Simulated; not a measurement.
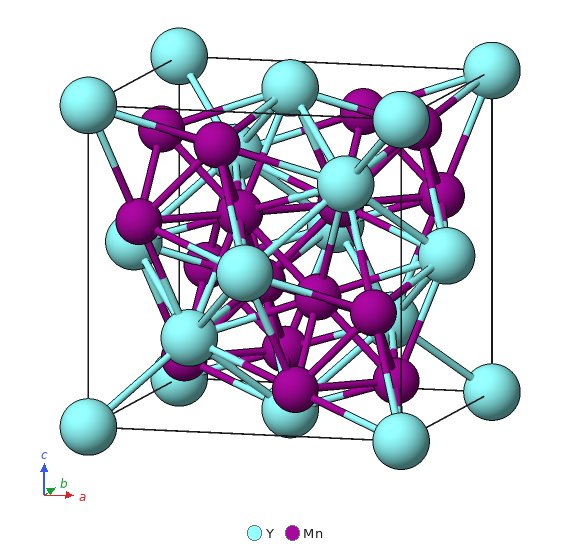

A ball-and-stick rendering, viewed slightly off an axis. Atoms at the boundary of the conventional unit cell (the box) are drawn once for each face, edge or corner they touch.

The cell is given by a = 8.080 Å, b = 8.080 Å, c = 8.080 Å, α = 90.00°, β = 90.00°, γ = 90.00°.

The composition is YMn$_{2}$.

Question: Give the crystal system and centring.

Answer: Face-centred cubic.

Question: What is the Hermann-Mauguin symbol of the space group?

Answer: Fd-3m (No. 227), with Y on 8a and Mn on 16d.

Question: What structure family is shown?

Answer: Cubic Laves phase (C15, MgCu₂ type).

Question: What does the coordination shell of Mn look like?

Answer: Each Mn has six Y and six Mn (about 3.3 Å to Y, 2.9 Å to Mn).

Question: In how many dimensions do the bonds extend?

Answer: The bonds build a three-dimensional framework.

Starting structure: a structure based on an entry of the Crystallography Open Database. The cell was then strained or its atoms displaced on purpose. It went into a calculation with the program.

Timing: the r2SCAN single point behind this (6 atoms in its input) took 1.8 min (wall time) on one thread of Arm Neoverse V2. The command was `dft run input.yaml --threads 1 --pin off --max-ram 2560MiB --backend cpu --events-out ev --progress --plain --runs-dir out`. The host was shared with other jobs. The program was a development build.
